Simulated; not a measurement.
**LaHf$_{7}$O$_{16}$ (cell with a defect): density, localisation and related maps**

```
La Hf O
1.0
    -4.26780    0.00000   -5.27153
     5.16092    5.21212   -0.00536
     5.16092   -5.21212   -0.00536
La Hf O
1 7 16
Direct
  0.28813 0.01659 0.53457
  0.28872 0.51554 0.05501
  0.20426 0.44832 0.48626
  0.20461 0.94534 0.97188
  0.71162 0.49267 0.95014
  0.71100 0.98115 0.43803
  0.79468 0.06131 0.01274
  0.78738 0.55345 0.51589
  0.99348 0.11976 0.34979
  0.01734 0.60513 0.86316
  0.49897 0.14775 0.91718
  0.47425 0.63688 0.39044
  0.98454 0.40361 0.13700
  0.96569 0.88845 0.63864
  0.52818 0.39215 0.61584
  0.52123 0.84711 0.08719
  0.69045 0.03672 0.70327
  0.66708 0.54465 0.20263
  0.84867 0.80904 0.97813
  0.81781 0.29545 0.46766
  0.33049 0.45104 0.80494
  0.34425 0.93126 0.27303
  0.15293 0.67715 0.55316
  0.17426 0.19950 0.05342
```

Spin-polarised.

All numbers below come from an electronic-structure code, DFT PBE, scalar-relativistic, plane waves, PAW.

In a PAW calculation such maps are meaningful between the atoms, not at the nuclei.

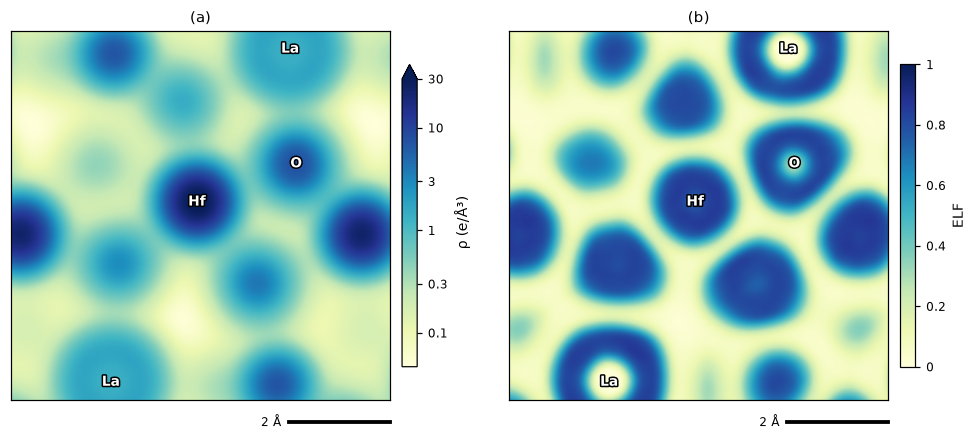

Figure 1. (a) valence pseudo-density; (b) ELF on the (001) plane of the calculation cell.

### What do the fields say about this system?

The section cuts through La, Hf and O sites.
Atoms just off the plane (Hf, 0.3 Å away and O, 0.4 Å away) can leave unmarked features too.
La–O (2.27 Å): the density is about 0.61 e/Å³ at the midpoint; the ELF is about 0.30 at the midpoint: a largely ionic contact.
Hf–O (2.11 Å): the density is about 0.72 e/Å³ at the midpoint; the ELF peaks at about 0.85 in the valence shell of O, 0.6 Å from its nucleus, and drops to about 0.20 between the two atoms (no localised pair shows between them).

Between the atoms the lowest density in this plane is 0.05 e/Å³.
The features right at La and Hf lie inside the PAW spheres, where the map follows smoothed inner orbitals and isn't to be read closely.

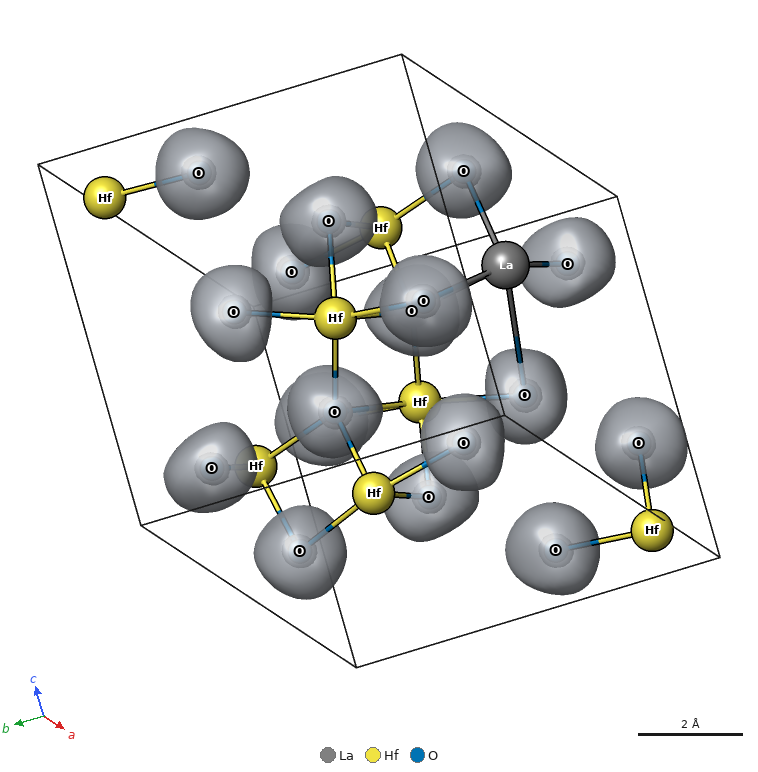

Figure 2. Isosurface of the ELF at 0.65 (grey), seen at an oblique angle. Only the valence region is drawn (cores and ρ < 0.01 e/Å³ removed). Sticks mark near contacts.

### Describe the localisation domains.

At this value the surface marks out 16 regions wrapped around O (the valence shell of each), counted in one cell of 24 atoms. Regions shared between cells count once. Along the contacts the grid gives the following. Hf–O (1.96 Å): the ELF peaks at about 0.80 in the valence shell of O, 0.6 Å from its nucleus, and drops to about 0.25 between the two atoms: no shared electron pair shows on this line. La–O (2.25 Å): the ELF is about 0.35 at the midpoint; a closed-shell, largely ionic contact.

The PBE relaxation behind this (24 atoms in its input) took 2 min of wall time on 8 threads of Arm Neoverse V2, with a peak memory of 2.1 GiB. Launch command: `dft run input.yaml --threads 8 --pin off --max-ram 16384MiB --backend cpu --events-out ev --progress --plain --runs-dir out`. The host was shared, and the program was a development build.
